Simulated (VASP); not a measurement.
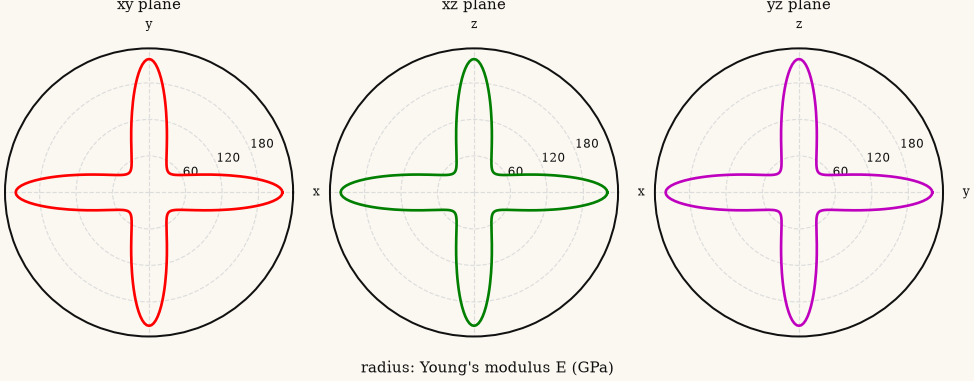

The picture above shows the Young's modulus as a function of direction in the xy, xz and yz planes.

Calculation (VASP 6.6.1): plane-wave DFT, no spin polarisation; elastic constants in Voigt order on the axes of the given cell. Level: PBEsol.

### For which of these solids was it computed?
A. GaP, F-43m (No. 216), 20.1 Å³/atom
B. YS, Fm-3m (No. 225), 20.3 Å³/atom
C. SnS, Fm-3m (No. 225), 23.5 Å³/atom

B, YS: E along x, y, z: 219, 219, 219 GPa. The others give: SnS, E along x, y, z: 158, 158, 158 GPa; GaP, E along x, y, z: 97.6, 97.6, 97.6 GPa.

Timing: 3 timed runs behind this (inputs of 2 atoms) took 8.2 to 27 min of wall time each, on one MPI rank of AMD EPYC 9R45 (Zen 5) or Intel Xeon Platinum 8488C (Sapphire Rapids). The hosts were shared with other jobs.
